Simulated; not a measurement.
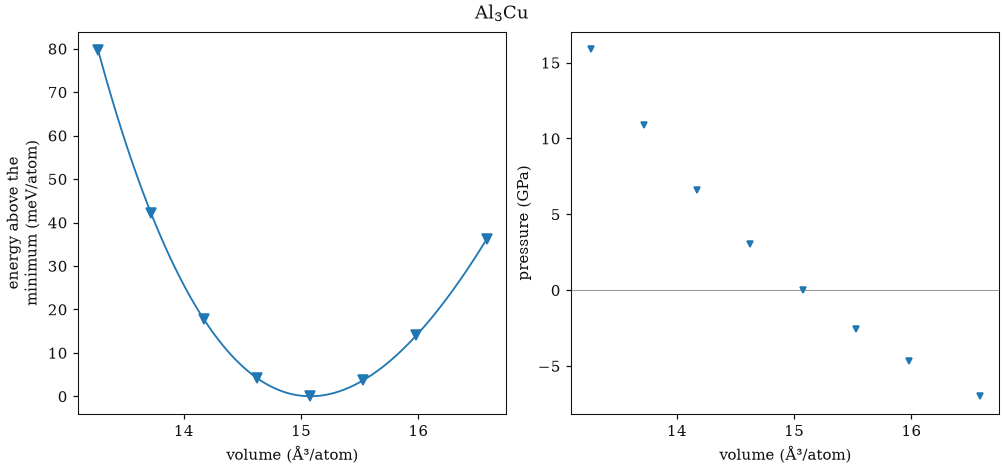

The plot gives the computed energy above the minimum and pressure against volume for Al₃Cu, space group P4/mmm (No. 123).

Structure:
```xyz
4
Lattice="2.8030 0.0000 0.0000 0.0000 2.8030 0.0000 0.0000 0.0000 7.6758" Properties=species:S:1:pos:R:3 pbc="T T T"
Al    0.0000    0.0000    3.8379
Al    1.4015    1.4015    1.7100
Al    1.4015    1.4015    5.9658
Cu    0.0000    0.0000    0.0000
```

How it was computed, with an electronic-structure code: third-order Birch-Murnaghan fit to density functional energies at scaled volumes of the given relaxed cell, shape and atoms relaxed at each volume (as far as symmetry leaves them free); energies count from the fitted minimum; plane waves with PAW datasets, Γ-centred k mesh. Level: PBE, no spin polarisation.

wave cutoff 420 eV; k mesh 16×16×6; occupations Gaussian; smearing width 0.1 eV.

Question: What equilibrium volume and bulk modulus follow from the curve?

Answer: A third-order Birch–Murnaghan fit gives V0 = 15.08 Å³/atom, B0 = 92.4 GPa and B′ = 4.6.

Question: How does the pressure vary with volume?

Answer: It falls from 15.87 GPa at volume 13.267 Å³/atom to −7.00 GPa at 16.584 Å³/atom, and changes sign near 15.08 Å³/atom.

The computed values:

```tsv
volume (Å³/atom)	energy above the minimum (meV/atom)	pressure (GPa)
13.267	79.8	15.87
13.720	42.2	10.87
14.172	17.7	6.63
14.624	4.2	3.05
15.077	0.0	0.02
15.529	3.7	-2.54
15.981	14.0	-4.68
16.584	36.2	-7.00
```

Wall times with 4 atoms in the input, where recorded: PBE fixed-volume relaxation (7 runs), 19 to 23 s each on one thread of Intel Xeon 6975P-C (Granite Rapids); PBE cell relaxation, 27 s on 2 threads of Arm Neoverse V1. Launch command of the longest: `dft run input.yaml --threads 2 --pin off --max-ram 5120MiB --backend cpu --events-out ev --progress --plain --runs-dir out`. This isn't a like-for-like benchmark. The hosts were shared, so the times are rough. The program was a development build.
